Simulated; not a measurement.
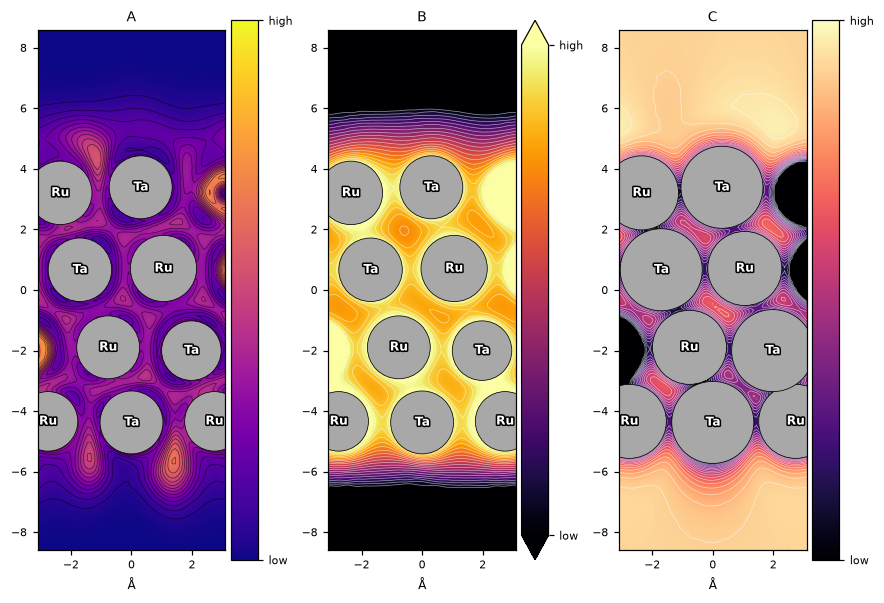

TaRu (slab): 3 fields on the (100) plane of the calculation cell, a cut from vacuum to vacuum, with unlabelled colour scales. Grey discs cover the atomic cores.

Level of theory: DFT PBE, spin-orbit coupling, plane waves, PAW.

**Which field does each panel show? The fields are: electron localisation function, electrostatic potential energy of an electron and valence pseudo-density.**

Panel A: electron localisation function. Panel B: valence pseudo-density. Panel C: electrostatic potential energy of an electron (low next to the atoms, rising into the space between them).

Time and hardware: the PBE single point with spin-orbit coupling behind this (16 atoms in its input) needed 38 min on 8 threads of Arm Neoverse V1, with a peak memory of 14 GiB. The host was shared, and the program was a development build.
